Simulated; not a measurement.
Si₁₆N: single-point calculation (part 2 of 2)

Continued. System: Si₁₆N (slab, 34 atoms in the cell). Method: DFT PBE+D3(BJ), scalar-relativistic, plane waves, PAW, PAW set soft_1, no spin polarisation; cutoff 420 eV, 6×6×1 k-mesh, Gaussian smearing of 0.05 eV. The structure derives from a Materials Project entry.

**Output, continued**
```
--- Forces (eV/Å), atoms counted from 1 ---
  atom   1  Si     0.00000000     0.00000000     0.50497426
  atom   2  Si    -0.00209754    -0.00121102     0.50641410
  atom   3  Si     0.00000000     0.00242203     0.50641410
  atom   4  Si     0.00209754    -0.00121102     0.50641410
  atom   5  Si     0.00553958    -0.00319828    -0.67546765
  atom   6  Si     0.00000000     0.00639656    -0.67546765
  atom   7  Si    -0.00553958    -0.00319828    -0.67546765
  atom   8  Si    -0.00000000    -0.00000000    -0.66062544
  atom   9  Si     0.00876540    -0.00506071     0.23121106
  atom  10  Si     0.00000000     0.01012141     0.23121106
  atom  11  Si    -0.00876540    -0.00506071     0.23121106
  atom  12  Si     0.00000000    -0.00000000     0.22390167
  atom  13  Si     0.00000000     0.00000000    -0.06240667
  atom  14  Si    -0.00902565    -0.00521096    -0.05510535
  atom  15  Si     0.00000000     0.01042192    -0.05510535
  atom  16  Si     0.00902565    -0.00521096    -0.05510535
  atom  17  Si     0.00000000     0.00000000    -0.01287868
  atom  18  Si     0.01612478     0.00930965     0.02805488
  atom  19  Si    -0.00000000    -0.01861929     0.02805488
  atom  20  Si    -0.01612478     0.00930965     0.02805488
  atom  21  Si     0.05194898    -0.02999275     0.02763613
  atom  22  Si     0.00000000     0.05998551     0.02763613
  atom  23  Si    -0.05194898    -0.02999275     0.02763613
  atom  24  Si     0.00000000    -0.00000000     0.03537921
  atom  25  Si    -0.07426410     0.04287640    -0.00671860
  atom  26  Si    -0.00000000    -0.08575280    -0.00671860
  atom  27  Si     0.07426410     0.04287640    -0.00671860
  atom  28  Si     0.00000000    -0.00000000    -0.05612129
  atom  29  Si     0.00000000     0.00000000    -0.42803861
  atom  30  Si     0.01624545     0.00937931     0.04866613
  atom  31  Si    -0.00000000    -0.01875863     0.04866613
  atom  32  Si    -0.01624545     0.00937931     0.04866613
  atom  33  N      0.00000000     0.00000000    -0.16709041
  atom  34  N      0.00000000     0.00000000     0.30887139
  max |Σ_I F_I| component: 3.75e-5 eV/Å
--- Band table (eV; the first three rows and the last of 7) ---
  k-point 0: bands = ["-23.6601", "-11.6325", "-11.0943", "-10.3678", "-9.6923", "-9.4348", "-9.4348", "-9.4309", "-9.0614", "-8.9368", "-8.9368", "-8.9155", "-8.3245", "-8.3245", "-8.3223", "-7.5750", "-7.5373", "-7.5373", "-7.3735", "-7.3735", "-7.3733", "-7.0777", "-7.0777", "-6.9532", "-6.9514", "-6.9514", "-6.3183", "-6.3091", "-6.3091", "-6.0586", "-5.8062", "-5.7083", "-5.7083", "-5.6902", "-4.3945", "-3.6314", "-3.6314", "-3.6225", "-2.4856", "-2.4856", "-2.4850", "-2.4184", "-2.3734", "-2.3734", "-2.3586", "-2.0786", "-2.0786", "-2.0669", "-2.0658", "-2.0658", "-2.0605", "-1.5401", "-1.5401", "-1.5327", "-1.0829", "-1.0829", "-1.0823", "-0.9476", "-0.9476", "-0.5555", "-0.5555", "-0.0586", "-0.0586", "-0.0189", "-0.0014", "-0.0014", "0.0143", "0.0152", "0.0152", "0.0489", "0.3818", "0.3818", "0.9977", "1.0404", "1.0414", "1.0414", "1.5060", "1.5060", "1.5077", "1.7325", "2.0157", "2.0157", "2.0364", "2.2689", "2.4208", "2.4208", "2.4948", "2.5277", "2.5277", "2.7443", "2.7443", "2.7880", "2.8448", "2.8448", "3.2166", "3.2624", "3.2624", "3.2750", "3.3444", "3.3444", "3.6916", "3.9930", "3.9930"]
  k-point 1: bands = ["-23.6601", "-11.5508", "-11.0128", "-10.2861", "-9.7884", "-9.6096", "-9.4810", "-9.4785", "-9.2737", "-9.0587", "-8.9773", "-8.9556", "-8.5592", "-8.3319", "-8.3311", "-7.7931", "-7.5302", "-7.5111", "-7.3613", "-7.3595", "-7.1700", "-7.0765", "-7.0764", "-6.8335", "-6.8299", "-6.5237", "-6.1744", "-6.1634", "-6.0190", "-5.8375", "-5.7586", "-5.5531", "-5.5473", "-5.1756", "-4.3643", "-3.8131", "-3.6931", "-3.6876", "-2.8199", "-2.8197", "-2.6608", "-2.6579", "-2.5303", "-2.4269", "-2.4158", "-2.1687", "-2.1655", "-2.0645", "-2.0541", "-1.9964", "-1.8625", "-1.8581", "-1.8532", "-1.6218", "-1.4703", "-1.4649", "-1.4639", "-1.2060", "-1.1165", "-1.0151", "-0.7189", "-0.6619", "-0.3185", "-0.2163", "-0.0832", "0.0661", "0.0743", "0.0861", "0.0882", "0.1710", "0.2038", "0.2261", "0.9899", "1.1453", "1.5797", "1.6319", "1.6326", "2.0567", "2.0586", "2.0624", "2.1401", "2.3455", "2.3802", "2.4852", "2.5450", "2.6176", "2.6450", "2.8559", "2.8944", "2.9007", "3.0166", "3.0442", "3.0603", "3.0681", "3.1878", "3.3621", "3.4507", "3.4513", "3.4844", "3.4906", "3.5089", "3.6398", "3.9761"]
  k-point 2: bands = ["-23.6601", "-11.3081", "-10.7707", "-10.3829", "-10.0438", "-9.8511", "-9.5616", "-9.5592", "-9.3642", "-9.1482", "-9.0653", "-9.0497", "-8.9900", "-8.4066", "-8.3656", "-8.3650", "-7.5688", "-7.5608", "-7.1882", "-7.1801", "-7.0763", "-7.0758", "-6.5617", "-6.5531", "-6.4327", "-5.9558", "-5.8686", "-5.8484", "-5.7605", "-5.5967", "-5.2173", "-5.2143", "-4.8001", "-4.3468", "-4.1326", "-4.0173", "-3.8752", "-3.8723", "-3.3192", "-3.3177", "-3.2367", "-3.2353", "-2.8375", "-2.8296", "-2.6647", "-2.6518", "-2.6420", "-2.2568", "-2.2123", "-2.1955", "-2.1865", "-2.1315", "-2.1311", "-1.8205", "-1.8142", "-1.7946", "-1.6314", "-1.5860", "-1.4926", "-1.3847", "-1.2707", "-1.0857", "-0.8174", "-0.5735", "-0.1272", "-0.0840", "0.1473", "0.1563", "0.2327", "0.2360", "0.3261", "0.4354", "0.7290", "1.4097", "1.7168", "2.0228", "2.2641", "2.3861", "2.4517", "2.4700", "2.5679", "2.5951", "2.8977", "2.9472", "2.9611", "2.9987", "3.0079", "3.1053", "3.1530", "3.1635", "3.1756", "3.5592", "3.5595", "3.6347", "3.7131", "3.8083", "3.9109", "3.9960", "4.0733", "4.0740", "4.2255", "4.2324", "4.2696"]
  k-point 6: bands = ["-23.6601", "-10.6826", "-10.6790", "-10.6724", "-10.1601", "-10.1390", "-10.1309", "-9.4474", "-9.4053", "-9.3987", "-9.0276", "-8.7110", "-8.7072", "-8.7072", "-8.5139", "-8.4957", "-8.3018", "-7.3146", "-7.0767", "-7.0762", "-6.9655", "-6.7254", "-6.3599", "-6.2419", "-6.0738", "-6.0348", "-6.0304", "-5.7957", "-4.9719", "-4.9646", "-4.9620", "-4.6133", "-4.1478", "-4.0294", "-4.0253", "-4.0215", "-3.7792", "-3.7741", "-3.7727", "-3.5524", "-3.2692", "-3.2686", "-3.2678", "-3.0338", "-2.8100", "-2.8091", "-2.8036", "-2.7638", "-2.7628", "-2.7559", "-2.6236", "-2.5186", "-2.3234", "-2.3084", "-2.2987", "-1.8085", "-1.7664", "-1.7510", "-1.7421", "-1.4656", "-1.4581", "-1.4506", "-1.2724", "-1.2694", "-1.2672", "0.0138", "0.2446", "0.2465", "0.2679", "0.4901", "0.5606", "0.5631", "0.6189", "1.8968", "2.4701", "2.4790", "2.8067", "2.9218", "2.9280", "2.9398", "3.0324", "3.0324", "3.0358", "3.2751", "3.2772", "3.2909", "3.3511", "3.7631", "3.7706", "3.7838", "3.8583", "3.9612", "3.9631", "3.9651", "4.2262", "4.2332", "4.2398", "4.3001", "4.3004", "4.3041", "4.4760", "4.6123", "4.6301"]
```

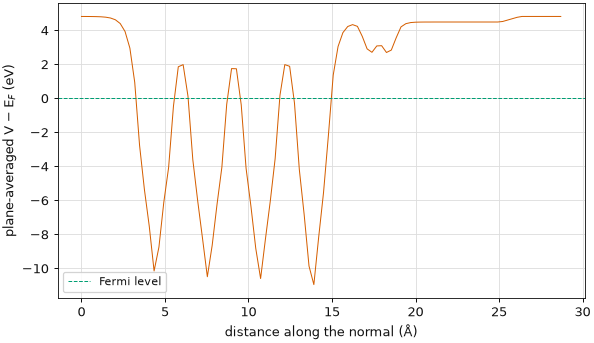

Fig. 1: Plane average of the electrostatic potential energy of an electron across the cell, from the Fermi level. The vacuum level lies 4.49 eV above the Fermi level on the upper side and 4.82 eV on the lower.

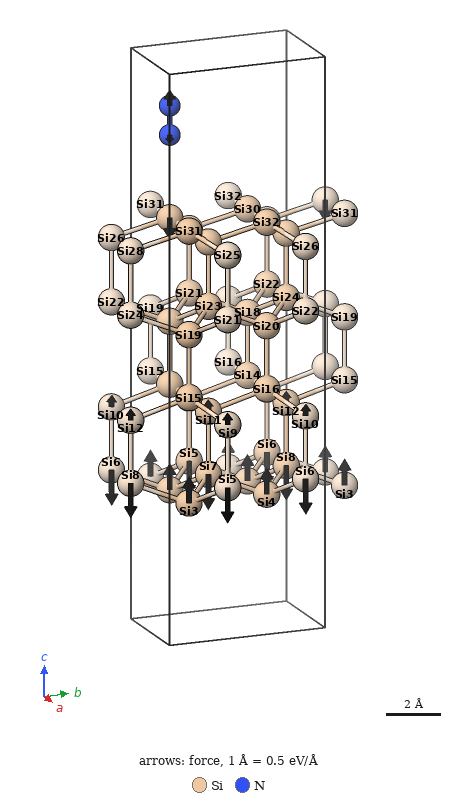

Fig. 2: Forces on the atoms as black arrows (ball-and-stick view of the cell of the calculation, with the vacuum cut short, seen slightly off an axis; neighbours outside the cell are drawn fainter; atoms are numbered from 1 in the order of the input); the smallest are left out. The largest act on Si5, Si6, Si7 (0.68 eV/Å); Si8 (0.66 eV/Å); Si1, Si2, Si3, Si4 (0.51 eV/Å); Si29 (0.43 eV/Å), among others. The geometry is not a stationary point of this energy.

**Key numbers**

- outcome: converged
- electrons treated: 138
- free energy: −21112.3017 eV
- work function, top face: 4.49 eV
- work function, bottom face: 4.82 eV
- Fermi energy: 0.256 eV
- gap on the k-point mesh: none (metallic)
- work function (upper face): 4.49 eV
- largest force (length of the vector): 0.675 eV/Å
- wall time: 22 s (CPU time 44 s)
- peak memory: 2.2 GiB

Hardware used: 2 threads of AMD EPYC 9R45 (Zen 5). The host was shared with other jobs. The program was a development build.
